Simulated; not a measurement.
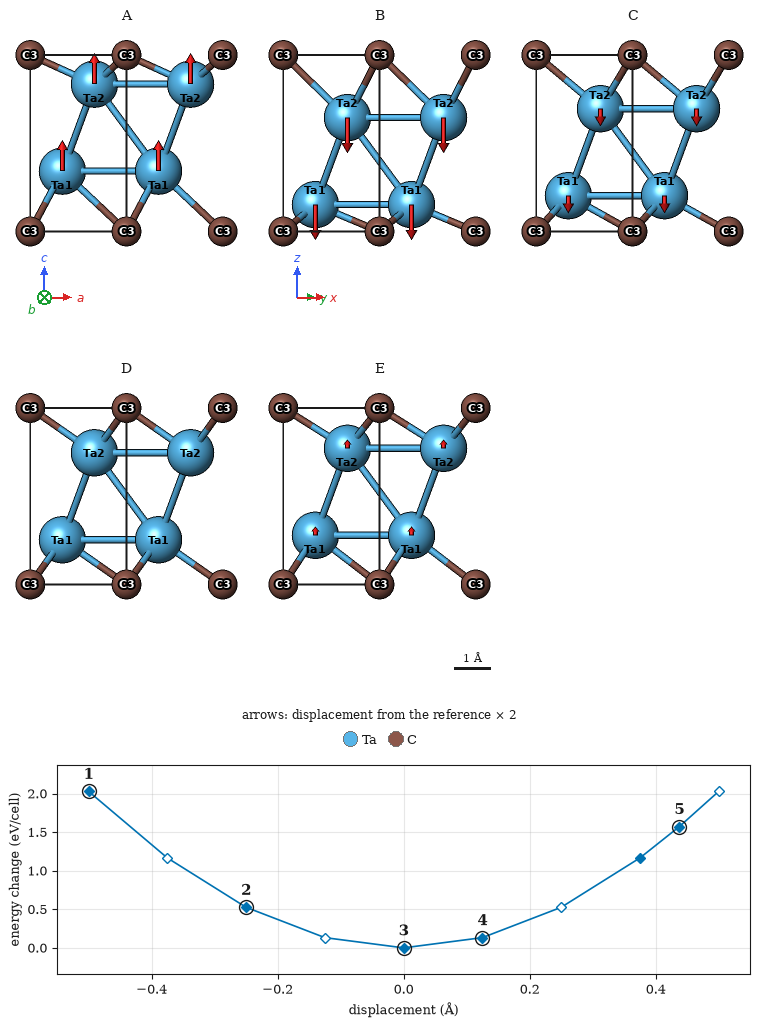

Solid Ta2C (P-3m1): the whole Ta sublattice is shifted rigidly, along Cartesian [0 0 1], all else fixed. The frames are shuffled; the numbered points of the plot belong to them. Hollow markers are points alike by symmetry, not computed again. The picture is a ball-and-stick view of the cell of the calculation, repeated 2 × 2 × 1 with one cell outlined, seen along the b axis. Red arrows: displacements from the reference.

These are results of an electronic-structure code, DFT r2SCAN, scalar-relativistic, plane waves, PAW, not measurements. Settings: plane-wave cutoff 500 eV; k-point mesh 18 × 18 × 10; occupations gaussian; smearing width 0.15 eV; no spin polarisation. Energies (free energies at the smearing named) are counted from the relaxed crystal.

Q: Which frame belongs to which numbered point?

A: Point 1 is frame B (the displacement −0.50 Å, 2.03 eV/cell); 2 is frame C (the displacement −0.25 Å, 0.53 eV/cell); 3 is frame D (the displacement 0.00 Å, 0.00 eV/cell); 4 is frame E (the displacement 0.125 Å, 0.13 eV/cell); 5 is frame A (the displacement 0.4375 Å, 1.57 eV/cell). Of the computed points the lowest is at the displacement 0.00 Å, 0.00 eV/cell. At the ends of the scan the energy is 2.03 eV/cell (−0.50 Å) and 2.03 eV/cell (0.50 Å). A fit over the points gives a curvature at zero of about 17 eV/Å² per cell. The well is symmetric. At the highest point the shortest interatomic distance is 1.95 Å, against 2.19 Å in the reference. The distortion takes the space group from P-3m1 to P3m1.

Cost: 6 of the runs behind this (r2SCAN single point; inputs of 3 atoms) took 50 to 80 s of wall time each (median 79 s), on one thread of Intel Xeon at 2.5 GHz (Skylake/Cascade Lake). Launch command: `dft run input.yaml --threads 1 --pin off --max-ram 2560MiB --backend cpu --events-out ev --progress --plain --runs-dir out`. The hosts were shared, so the times are rough. The program was a development build.
